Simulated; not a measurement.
**Run report: Sc8H, geometry relaxation (part 1 of 2)**

System: Sc8H (slab, 9 atoms in the cell).
Method: DFT LDA, scalar-relativistic, plane waves, PAW, no spin polarisation.

The structure derives from an entry of the Crystallography Open Database. The input holds or restrains some coordinates. Figures and captions count atoms from 1; the log counts them from 0 in places.

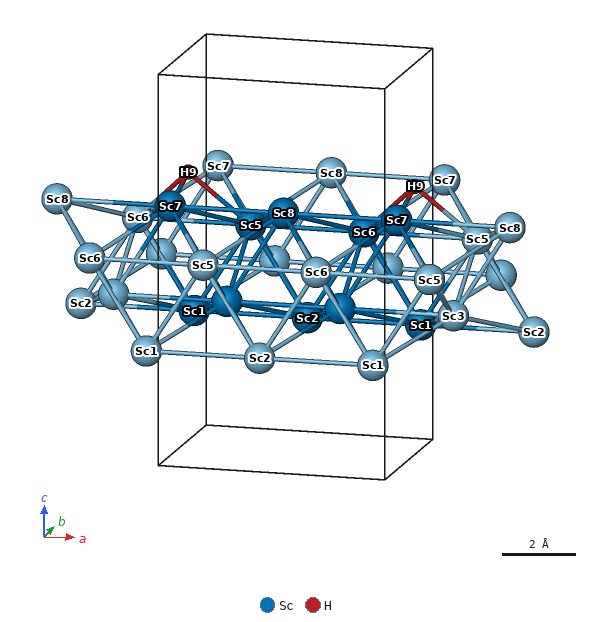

Figure 1. The input geometry (ball-and-stick view of the cell of the calculation, with the vacuum cut short, seen slightly off an axis; neighbours outside the cell are drawn fainter; atoms are numbered from 1 in the order of the input). An atom can appear more than once, as a periodic image.

The input
```yaml
crystal:
  lattice:
    - [6.4591689165, 0.0, 0.0]
    - [0.0, 4.9849552023, 0.0]
    - [0.0, 0.0, 19.0264987477]
  atoms:
    - { symbol: Sc, position: [0.0, 0.75, 0.2102331098] }
    - { symbol: Sc, position: [0.5, 0.75, 0.2102331098] }
    - { symbol: Sc, position: [0.25, 0.25, 0.2592332301] }
    - { symbol: Sc, position: [0.75, 0.25, 0.2592332301] }
    - { symbol: Sc, position: [0.25, 0.75, 0.3431453096] }
    - { symbol: Sc, position: [0.75, 0.75, 0.3431453096] }
    - { symbol: Sc, position: [0.0, 0.25, 0.3955798094] }
    - { symbol: Sc, position: [0.5, 0.25, 0.3955798094] }
    - { symbol: H, position: [0.0, 0.625, 0.4235031404] }
basis:
  ecutwfc: 420
kpoints:
  mp_grid: { grid: [4, 6, 1] }
hamiltonian:
  xc: lda
scf:
  occupations: { method: gaussian, width: 0.1 }
output:
  forces: true
  eigenvalues: true
relax:
  adjacent_minimum: "off"
  f_tol: 0.025
  max_steps: 16
  constraints: [{ sites: [0, 1, 2, 3, 4, 5, 6, 7] }, { sites: [8], fix: xy }]
efield:
  axis: 3
  dipole_correction: true
  ramp_width: 0.04
```

Launch command:
```bash
dft run input.yaml --threads 4 --pin off --max-ram 12288MiB --backend cpu --events-out ev --progress --plain --runs-dir out
```

What the program printed
```
Engine: dft, aarch64-unknown-linux-gnu
Pseudopotentials: kind: paw
Pseudopotential: Sc, paw, valence charge 11, recommended cutoff 420 eV (normal), Sc.paw
Pseudopotential: H, paw, valence charge 1, recommended cutoff 420 eV (normal), H.paw
Functional definition: SPW92
  exchange = slater_x
  correlation = pw_c
Crystal: 9 atoms, lattice volume = 612.628 Å³
Basis set: ecut = 420 eV, 11975 PW (Γ)
Bands: 54, of which v1, the nominal top of the filled ones, is band 45 counted from 1 (44 counted from 0)
Symmetry: 2 space group operations
Space group: Pm (ITA 6), of the structure as read, at distance tolerance 8.5e-5 Å
k-points: 12 of 24 (time reversal used)
Non-local potential: Sc, projectors of the file, l = 0: 3, l = 1: 2, l = 2: 3, l = 3: 1
Non-local potential: H, projectors of the file, l = 0: 2, l = 1: 1
PAW form: soft (Blöchl's): semilocal exchange-correlation on the pseudo side does not see the compensation charge
PAW frozen core: Sc, regenerated for the run's functional, and the local potential with it (the file was generated under x = pbe(κ = 0.804, μ = 0.2195149727645171), c = pbe(β = 0.06672455060314922))
PAW one-centre angular grid: Sc, 590 points (default); XC on 64 Gauss nodes
PAW one-centre angular grid: H, 110 points (default); XC on 64 Gauss nodes
Initial density: superposition of atomic densities (neutral atoms: chi_scale 0, normalization atom), corrected by the library's trained network
Initial wavefunctions: pseudopotential atomic-orbital guess
Functional: x = slater, c = lda
SCF iter   1: F=—  HF=-16723.341278 eV  |F-HF|=—  |Δ(HF+E_count)|=         —  Δρ=4.83e-3  dr2=4.69e-1  ethr=1.77e-3  p=0.059 e·Å  D=1.74e-2 V/Å  ΔV_dip=-0.33 eV  dr2_dipole=8.41e-3  V_vac-E_F(+/−)=3.50/3.83 eV  ⟨swp⟩=9.5  Hψ=2990  notcnv=0
efield: sawtooth ramp at fractional position 0.7969 (placed from the atoms, in the widest stretch of the axis that holds none; the zero of the levels goes with the place), width 0.0400; the density the first Hamiltonian is built on has a dipole p = 0.059 e·Å; the dipole correction subtracts the counter field D = 1.74e-2 V/Å, which shifts the + side's vacuum level by -0.33 eV against the − side's; the planar-averaged density in the ramp window peaks in size at 6.7e-5 e/Å³
preconditioner: auto → LDOS  [metal: Δε(μ)=0.002 eV  Ē_g=2.133 eV  σ=0.100 eV  W_gap=0.01  n_scr=84 (ndim 8)  ℏωp=7.5 eV  f_vac=0.592  D(μ)=10.30/eV (n_scr^D=62)  β→1.0]
SCF iter   2: F=—  HF=-16723.299742 eV  |F-HF|=—  |Δ(HF+E_count)|=   4.15e-2  Δρ=2.24e-3  dr2=1.40e-1  ethr=5.27e-4  p=0.042 e·Å  D=1.24e-2 V/Å  ΔV_dip=-0.24 eV  dr2_dipole=2.21e-4  V_vac-E_F(+/−)=3.28/3.51 eV  ⟨swp⟩=2.8  Hψ=1017  notcnv=0  defer=24
SCF iter   3: F=—  HF=-16723.282600 eV  |F-HF|=—  |Δ(HF+E_count)|=   1.71e-2  Δρ=7.13e-4  dr2=1.06e-2  ethr=1.57e-4  p=0.050 e·Å  D=1.46e-2 V/Å  ΔV_dip=-0.28 eV  dr2_dipole=2.31e-6  V_vac-E_F(+/−)=3.38/3.66 eV  ⟨swp⟩=2.2  Hψ=944  notcnv=0  defer=24
SCF iter   4: F=—  HF=-16723.281363 eV  |F-HF|=—  |Δ(HF+E_count)|=   1.24e-3  Δρ=2.29e-4  dr2=6.03e-4  ethr=1.19e-5  p=0.050 e·Å  D=1.49e-2 V/Å  ΔV_dip=-0.28 eV  dr2_dipole=2.51e-5  V_vac-E_F(+/−)=3.37/3.65 eV  ⟨swp⟩=2.1  Hψ=909  notcnv=0  defer=22
SCF iter   5: F=—  HF=-16723.281331 eV  |F-HF|=—  |Δ(HF+E_count)|=   3.19e-5  Δρ=5.27e-5  dr2=2.87e-5  ethr=6.78e-7  p=0.051 e·Å  D=1.49e-2 V/Å  ΔV_dip=-0.28 eV  dr2_dipole=4.16e-7  V_vac-E_F(+/−)=3.36/3.65 eV  ⟨swp⟩=2.0  Hψ=948  notcnv=0  defer=22
SCF iter   6: F=—  HF=-16723.281338 eV  |F-HF|=—  |Δ(HF+E_count)|=   7.59e-6  Δρ=3.00e-5  dr2=1.66e-5  ethr=1.76e-8  p=0.051 e·Å  D=1.49e-2 V/Å  ΔV_dip=-0.28 eV  dr2_dipole=9.25e-7  V_vac-E_F(+/−)=3.36/3.65 eV  ⟨swp⟩=16.8  Hψ=3007  notcnv=0
SCF iter   7: F=-16723.281337 eV  HF=-16723.281337 eV  |F-HF|=3.21e-7  |Δ(HF+E_count)|=   1.13e-6  Δρ=7.19e-6  dr2=8.24e-7  ethr=1.76e-8  p=0.051 e·Å  D=1.49e-2 V/Å  ΔV_dip=-0.28 eV  dr2_dipole=1.04e-10  V_vac-E_F(+/−)=3.36/3.65 eV  ⟨swp⟩=5.6  Hψ=1932  notcnv=0
SCF 1 converged in 7 iterations: F = -16723.281337 eV  dr2 = 8.24e-7
  greatest PAW one-centre occupation: 0.998 electrons in one spin orbital (limit 2), on the Sc atom at site 3 (counted from 0), in its partial waves of l = 0
relax step   1: F+E_penalty+E_count = -16723.28133696 eV  Δ(F+E_penalty+E_count) = +0.000e0 eV  max|allowed force component| = 4.126e-1 eV/Å  Δτ_max = 0.0000 Å  (7 SCF iters, dr2 threshold 1.56e-5 eV, accepted)
Initial density: handed on by an earlier stage of this run
Initial wavefunctions: those handed on with the density
iter 1 solved again at ethr=1.15e-4 eV; its pass at ethr=3.10e-3 eV (dr2=1.02e-1 eV) is discarded
SCF iter   1: F=—  HF=-16723.356176 eV  |F-HF|=—  |Δ(HF+E_count)|=         —  Δρ=3.16e-3  dr2=1.03e-1  ethr=1.15e-4  p=0.051 e·Å  D=1.49e-2 V/Å  ΔV_dip=-0.28 eV  dr2_dipole=5.35e-3  V_vac-E_F(+/−)=3.38/3.67 eV  ⟨swp⟩=1.0  Hψ=1851  notcnv=0  defer=17
efield: sawtooth ramp at fractional position 0.7969 (handed on by an earlier solve), width 0.0400; the density the first Hamiltonian is built on has a dipole p = 0.051 e·Å; the dipole correction subtracts the counter field D = 1.49e-2 V/Å, which shifts the + side's vacuum level by -0.28 eV against the − side's; the planar-averaged density in the ramp window peaks in size at 1.1e-6 e/Å³
preconditioner: auto → LDOS  [metal: Δε(μ)=0.013 eV  Ē_g=2.129 eV  σ=0.100 eV  W_gap=0.07  n_scr=84 (ndim 8)  ℏωp=7.5 eV  f_vac=0.595  D(μ)=11.88/eV (n_scr^D=66)  β→1.0]
SCF iter   2: F=—  HF=-16723.335573 eV  |F-HF|=—  |Δ(HF+E_count)|=   2.06e-2  Δρ=1.02e-3  dr2=1.25e-2  ethr=1.15e-4  p=0.055 e·Å  D=1.61e-2 V/Å  ΔV_dip=-0.31 eV  dr2_dipole=3.68e-4  V_vac-E_F(+/−)=3.35/3.65 eV  ⟨swp⟩=2.0  Hψ=781  notcnv=0  defer=17
SCF iter   3: F=—  HF=-16723.335147 eV  |F-HF|=—  |Δ(HF+E_count)|=   4.26e-4  Δρ=5.65e-4  dr2=6.15e-3  ethr=1.41e-5  p=0.054 e·Å  D=1.58e-2 V/Å  ΔV_dip=-0.30 eV  dr2_dipole=5.18e-4  V_vac-E_F(+/−)=3.36/3.66 eV  ⟨swp⟩=2.5  Hψ=1129  notcnv=0  defer=17
SCF iter   4: F=—  HF=-16723.334505 eV  |F-HF|=—  |Δ(HF+E_count)|=   6.42e-4  Δρ=2.09e-4  dr2=7.17e-4  ethr=6.91e-6  p=0.053 e·Å  D=1.58e-2 V/Å  ΔV_dip=-0.30 eV  dr2_dipole=3.13e-5  V_vac-E_F(+/−)=3.36/3.66 eV  ⟨swp⟩=1.8  Hψ=692  notcnv=0  defer=17
SCF iter   5: F=—  HF=-16723.334417 eV  |F-HF|=—  |Δ(HF+E_count)|=   8.73e-5  Δρ=5.55e-5  dr2=6.39e-5  ethr=8.05e-7  p=0.053 e·Å  D=1.58e-2 V/Å  ΔV_dip=-0.30 eV  dr2_dipole=6.44e-6  V_vac-E_F(+/−)=3.36/3.66 eV  ⟨swp⟩=2.0  Hψ=776  notcnv=0  defer=17
SCF iter   6: F=-16723.334411 eV  HF=-16723.334414 eV  |F-HF|=2.95e-6  |Δ(HF+E_count)|=   3.61e-6  Δρ=1.53e-5  dr2=3.72e-6  ethr=1.20e-8  p=0.053 e·Å  D=1.58e-2 V/Å  ΔV_dip=-0.30 eV  dr2_dipole=1.27e-7  V_vac-E_F(+/−)=3.36/3.66 eV  ⟨swp⟩=13.7  Hψ=2819  notcnv=0
SCF 2 converged in 6 iterations: F = -16723.334411 eV  dr2 = 3.72e-6
relax step   2: F+E_penalty+E_count = -16723.33441074 eV  Δ(F+E_penalty+E_count) = -5.307e-2 eV  max|allowed force component| = 1.303e-1 eV/Å  Δτ_max = 0.1950 Å  (6 SCF iters, dr2 threshold 1.06e-5 eV, accepted)
SCF iter   1: F=—  HF=-16723.345196 eV  |F-HF|=—  |Δ(HF+E_count)|=         —  Δρ=1.59e-3  dr2=2.51e-2  ethr=2.49e-4  p=0.053 e·Å  D=1.58e-2 V/Å  ΔV_dip=-0.30 eV  dr2_dipole=1.65e-3  V_vac-E_F(+/−)=3.37/3.67 eV  ⟨swp⟩=2.0  Hψ=1094  notcnv=0  defer=11
efield: sawtooth ramp at fractional position 0.7969 (handed on by an earlier solve), width 0.0400; the density the first Hamiltonian is built on has a dipole p = 0.053 e·Å; the dipole correction subtracts the counter field D = 1.58e-2 V/Å, which shifts the + side's vacuum level by -0.30 eV against the − side's; the planar-averaged density in the ramp window peaks in size at 1.4e-6 e/Å³
preconditioner: auto → LDOS  [metal: Δε(μ)=0.041 eV  Ē_g=2.125 eV  σ=0.100 eV  W_gap=0.23  n_scr=84 (ndim 8)  ℏωp=7.5 eV  f_vac=0.595  D(μ)=12.08/eV (n_scr^D=74)  β→1.0]
SCF iter   2: F=—  HF=-16723.340447 eV  |F-HF|=—  |Δ(HF+E_count)|=   4.75e-3  Δρ=5.24e-4  dr2=3.33e-3  ethr=2.82e-5  p=0.053 e·Å  D=1.57e-2 V/Å  ΔV_dip=-0.30 eV  dr2_dipole=1.04e-4  V_vac-E_F(+/−)=3.36/3.66 eV  ⟨swp⟩=2.0  Hψ=903  notcnv=0  defer=11
SCF iter   3: F=—  HF=-16723.340333 eV  |F-HF|=—  |Δ(HF+E_count)|=   1.14e-4  Δρ=2.81e-4  dr2=1.50e-3  ethr=3.74e-6  p=0.053 e·Å  D=1.56e-2 V/Å  ΔV_dip=-0.30 eV  dr2_dipole=1.26e-4  V_vac-E_F(+/−)=3.37/3.67 eV  ⟨swp⟩=2.1  Hψ=922  notcnv=0  defer=11
SCF iter   4: F=—  HF=-16723.340224 eV  |F-HF|=—  |Δ(HF+E_count)|=   1.09e-4  Δρ=1.04e-4  dr2=1.73e-4  ethr=1.69e-6  p=0.053 e·Å  D=1.56e-2 V/Å  ΔV_dip=-0.30 eV  dr2_dipole=8.39e-6  V_vac-E_F(+/−)=3.37/3.67 eV  ⟨swp⟩=2.0  Hψ=696  notcnv=0  defer=11
SCF iter   5: F=—  HF=-16723.340044 eV  |F-HF|=—  |Δ(HF+E_count)|=   1.80e-4  Δρ=2.90e-5  dr2=1.69e-5  ethr=1.94e-7  p=0.053 e·Å  D=1.55e-2 V/Å  ΔV_dip=-0.30 eV  dr2_dipole=1.52e-6  V_vac-E_F(+/−)=3.37/3.67 eV  ⟨swp⟩=2.0  Hψ=774  notcnv=0  defer=11
SCF iter   6: F=—  HF=-16723.340043 eV  |F-HF|=—  |Δ(HF+E_count)|=   8.04e-7  Δρ=8.43e-6  dr2=1.13e-6  ethr=1.90e-8  p=0.053 e·Å  D=1.55e-2 V/Å  ΔV_dip=-0.30 eV  dr2_dipole=2.87e-8  V_vac-E_F(+/−)=3.37/3.67 eV  ⟨swp⟩=2.1  Hψ=765  notcnv=0  defer=11
SCF iter   7: F=-16723.340043 eV  HF=-16723.340043 eV  |F-HF|=4.87e-8  |Δ(HF+E_count)|=   2.12e-8  Δρ=2.72e-6  dr2=1.06e-7  ethr=1.19e-9  p=0.052 e·Å  D=1.55e-2 V/Å  ΔV_dip=-0.29 eV  dr2_dipole=3.26e-9  V_vac-E_F(+/−)=3.37/3.67 eV  ⟨swp⟩=12.2  Hψ=2450  notcnv=0
SCF 3 converged in 7 iterations: F = -16723.340043 eV  dr2 = 1.06e-7
relax step   3: F+E_penalty+E_count = -16723.34004304 eV  Δ(F+E_penalty+E_count) = -5.632e-3 eV  max|allowed force component| = 5.928e-3 eV/Å  Δτ_max = 0.0905 Å  (7 SCF iters, dr2 threshold 1.06e-6 eV, accepted)
iter 1 solved again at ethr=1.18e-10 eV; its pass at ethr=3.10e-3 eV (dr2=1.05e-7 eV) is discarded
SCF iter   1: F=—  HF=-16723.340043 eV  |F-HF|=—  |Δ(HF+E_count)|=         —  Δρ=2.72e-6  dr2=1.06e-7  ethr=1.18e-10  p=0.052 e·Å  D=1.55e-2 V/Å  ΔV_dip=-0.29 eV  dr2_dipole=3.23e-9  V_vac-E_F(+/−)=3.37/3.67 eV  ⟨swp⟩=1.3  Hψ=1612  notcnv=0
efield: sawtooth ramp at fractional position 0.7969 (handed on by an earlier solve), width 0.0400; the density the first Hamiltonian is built on has a dipole p = 0.052 e·Å; the dipole correction subtracts the counter field D = 1.55e-2 V/Å, which shifts the + side's vacuum level by -0.29 eV against the − side's; the planar-averaged density in the ramp window peaks in size at 1.7e-6 e/Å³
preconditioner: auto → LDOS  [metal: Δε(μ)=0.036 eV  Ē_g=2.120 eV  σ=0.100 eV  W_gap=0.20  n_scr=84 (ndim 8)  ℏωp=7.5 eV  f_vac=0.594  D(μ)=11.98/eV (n_scr^D=74)  β→1.0]
SCF iter   2: F=-16723.340043 eV  HF=-16723.340043 eV  |F-HF|=1.85e-8  |Δ(HF+E_count)|=   2.47e-8  Δρ=1.46e-6  dr2=3.08e-8  ethr=1.12e-10  p=0.052 e·Å  D=1.55e-2 V/Å  ΔV_dip=-0.29 eV  dr2_dipole=7.10e-10  V_vac-E_F(+/−)=3.37/3.67 eV  ⟨swp⟩=2.3  Hψ=1782  notcnv=0
SCF 4 converged in 2 iterations: F = -16723.340043 eV  dr2 = 3.08e-8
relax step   4: F+E_penalty+E_count = -16723.34004309 eV  Δ(F+E_penalty+E_count) = -5.502e-8 eV  max|allowed force component| = 5.998e-3 eV/Å  Δτ_max = 0.0000 Å  (2 SCF iters, accepted)
```

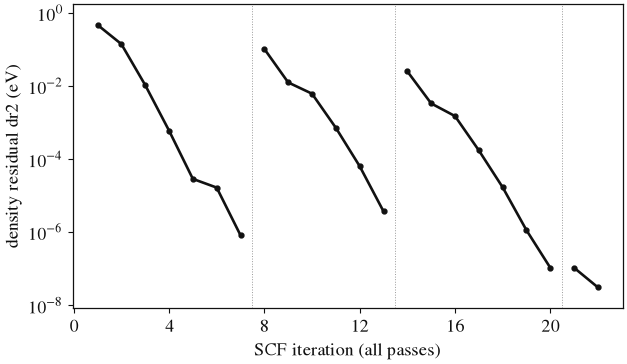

Figure 2. Convergence of the self-consistent field: density residual dr2 against the SCF iteration. The dotted lines part the SCF passes of the relaxation: geometry steps, rejected trials and re-solves on a re-selected basis. The passes take 7, 6, 7 and 2 iterations.

Timing: the LDA relaxation behind this (9 atoms in its input) took 41 s on 4 threads of Arm Neoverse V1, with a peak memory of 1.1 GiB. The host was shared, so the time is rough. The program was a development build.
